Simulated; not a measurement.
```
Al N
1.0
     0.00000    0.00000   -4.07063
     0.00000   -4.07063    0.00000
    -4.07063    0.00000    0.00000
Al N
4 4
Direct
  0.00000 0.75264 0.75000
  0.50000 0.25264 0.75000
  0.00000 0.24736 0.25000
  0.50000 0.74736 0.25000
  0.00000 0.76400 0.25000
  0.50000 0.26400 0.25000
  0.00000 0.23600 0.75000
  0.50000 0.73600 0.75000
```

Space group Cmcm; a cell that goes back to a database of computed crystals (as listed there, or changed since), not necessarily the ambient phase; not relaxed (largest force 0.9 eV/Å).

These are results of an electronic-structure code, DFT PBE, scalar-relativistic, plane waves, PAW, not measurements.

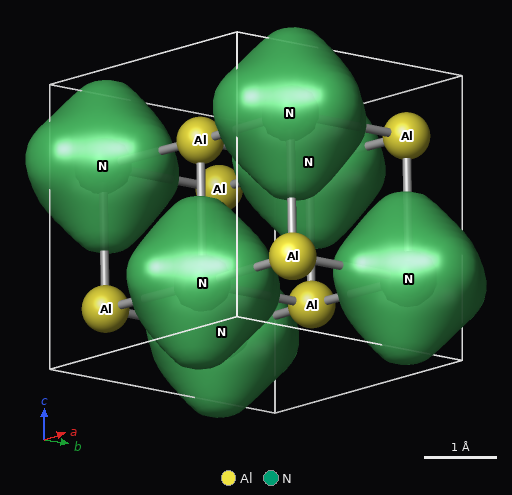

AlN. Isosurface of the ELF at 0.6 (green), seen at an oblique angle. Only the valence region is drawn (cores and ρ < 0.01 e/Å³ removed). Sticks mark near contacts.

In a PAW calculation such maps are meaningful between the atoms, not at the nuclei.

Where are the electrons localised?

Answer. The surface consists of four regions on N in which the atom's valence shell and bonds are merged, counted in one cell of 8 atoms. Regions shared between cells count once.

Values along some short contacts:
Al–N (1.97 Å): the ELF peaks at about 0.85 in the valence shell of N, 0.8 Å from its nucleus, and is about 0.80 at the midpoint. Al–N (2.04 Å): the ELF peaks at about 0.85 in the valence shell of N, 0.8 Å from its nucleus, and is about 0.80 at the midpoint.

Metal or insulator at this level of theory?

Answer. It is gapped, with a Kohn–Sham gap of 4.4 eV on the k-point mesh (the band edges may lie off the mesh, which would make the gap smaller).

The PBE single point behind this (4 atoms in its input) took 6.3 s of wall time on one thread of Arm Neoverse N1, with a peak memory of 0.31 GiB. Command: `dft run input.yaml --threads 1 --pin off --max-ram 2048MiB --backend cpu --events-out ev --progress --plain --runs-dir out`. The host was shared with other jobs. The program was a development build.
